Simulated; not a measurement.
CaZn2Sb2

```xyz
5
Lattice="4.2521 0.0000 0.0000 -2.1261 3.6824 0.0000 0.0000 0.0000 6.9537" Properties=species:S:1:pos:R:3 pbc="T T T"
Ca    0.0000    0.0000    0.0000
Zn    0.0000    2.4550    4.3930
Zn    2.1261    1.2275    2.5607
Sb    0.0000    2.4550    1.7262
Sb    2.1261    1.2275    5.2275
```

Space group P-3m1; changed on purpose from its base cell (volume × 0.88, shape and atoms relaxed); computed pressure about 8 GPa in this cell.

These are results of DFT PBEsol, scalar-relativistic, plane waves, PAW, not measurements.

### Predict the valence pseudo-density and electron localisation function between the atoms.

Zn–Sb (2.59 Å): ρ at the midpoint is about 0.4 e/Å³; the ELF reaches about 0.55 near the midpoint.
Ca–Sb (3.00 Å): ρ is about 0.2 e/Å³ halfway, with its minimum of 0.18 e/Å³ about 1.3 Å from Ca; the ELF peaks at about 0.60 in the valence shell of Sb, 1.3 Å from its nucleus, and is about 0.40 at the midpoint.
Zn–Sb (2.67 Å): ρ is about 0.34 e/Å³ halfway; the ELF reaches about 0.50 near the midpoint.

### Does the calculation make it a metal, or give it a gap?

It has no gap at the Fermi level in this calculation.

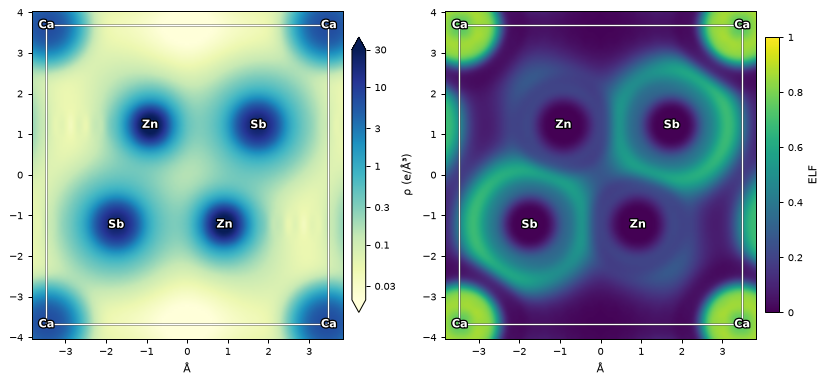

Computed valence pseudo-density and electron localisation function on the (110) plane of the conventional cell, in this order. 

The density is the valence pseudo-density of a PAW calculation; it isn't the true density close to the nuclei.

Run time: a run of the PBEsol fixed-volume relaxation behind this (5 atoms in its input) needed 2.2 min of wall time on 2 threads of Intel Xeon at 2.5 GHz (Skylake/Cascade Lake), with a peak memory of 0.67 GiB. Command: `dft run input.yaml --threads 2 --pin off --max-ram 5120MiB --backend cpu --events-out ev --progress --plain --runs-dir out`. The host was shared, and the program was a development build.
